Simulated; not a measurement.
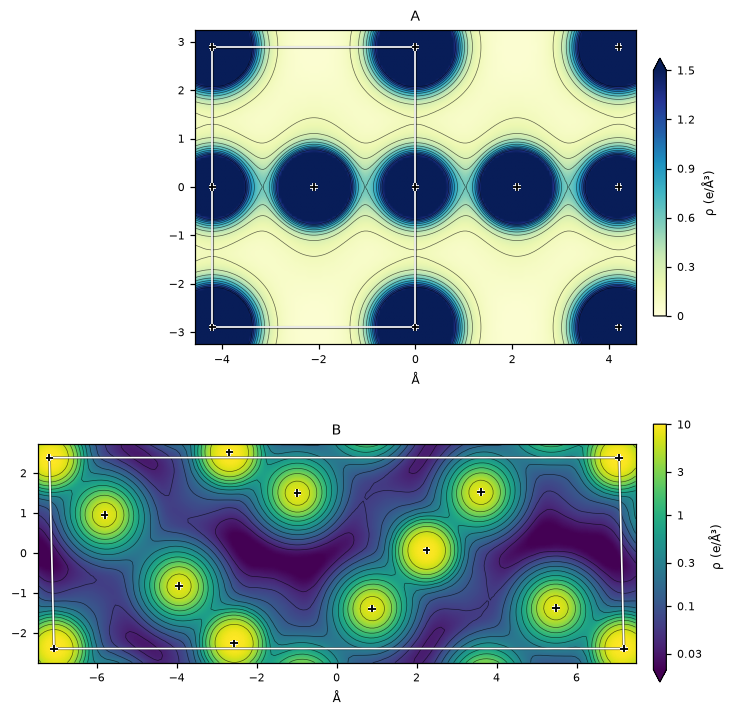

The valence electron density of 2 systems, each on a plane through atoms (crosses mark nuclei in the plane).

These are results of DFT, PBE, plane waves, PAW, not measurements.

System 1: SnPbO3, the (101) plane of the conventional cell. Space group P4/mmm; started from the cubic perovskite prototype, which need not be the ambient phase; changed on purpose from its base cell (epitaxial xy strain +3.0%).

```
Pb Sn O
1.0
     4.19783    0.00000    0.00000
     0.00000    4.19783    0.00000
     0.00000    0.00000    4.00064
Pb Sn O
1 1 3
Direct
  0.00000 0.00000 0.00000
  0.50000 0.50000 0.50000
  0.50000 0.50000 0.00000
  0.50000 0.00000 0.50000
  0.00000 0.50000 0.50000
```

System 2: TiO2, the (010) plane of the conventional cell. Space group C2; a cell that goes back to a database of computed crystals (as listed there, or changed since), not necessarily the ambient phase; started from the database structure prototype, which need not be the ambient phase; computed without spin polarisation.

```
CELL_PARAMETERS angstrom
-0.00061 0.42090 14.24555
-2.97876 0.00006 -0.00011
-0.00012 -4.77672 0.02357
ATOMIC_POSITIONS crystal
Ti 0.34191 0.99551 0.98628
Ti 0.84191 0.49551 0.98628
Ti 0.65824 0.99566 0.01372
Ti 0.15824 0.49566 0.01372
Ti 0.50007 0.52276 0.50000
Ti 0.00007 0.02276 0.50000
O 0.43630 0.99184 0.68701
O 0.93630 0.49184 0.68701
O 0.77575 0.99256 0.80190
O 0.27575 0.49256 0.80190
O 0.09806 0.99188 0.80477
O 0.59806 0.49188 0.80477
O 0.90209 0.99189 0.19523
O 0.40209 0.49189 0.19523
O 0.22440 0.99255 0.19810
O 0.72440 0.49255 0.19810
O 0.56385 0.99183 0.31298
O 0.06385 0.49183 0.31298
```

Which map belongs to which system?

Answer. Panel A is system 1, SnPbO3: the plane holds Pb, Sn and O. Pb–O (2.90 Å): the density is about 0.15 e/Å³ at the midpoint. Panel B is system 2, TiO2: the plane holds Ti and O. Ti–O (1.98 Å): ρ at the midpoint is about 0.69 e/Å³.

Wall times: PBE single point (5 atoms), 1.9 s on 4 threads of Arm Neoverse V1; PBE relaxation (9 atoms), 5.2 min on 4 threads of Intel Xeon Platinum 8175M (Skylake/Cascade Lake). Launch command of the longer: `dft run input.yaml --threads 4 --pin off --max-ram 6451MiB --backend cpu --events-out ev --progress --plain --runs-dir out`. Each time covers all that its run computed. The hosts were shared, so the times are rough. The program was a development build.
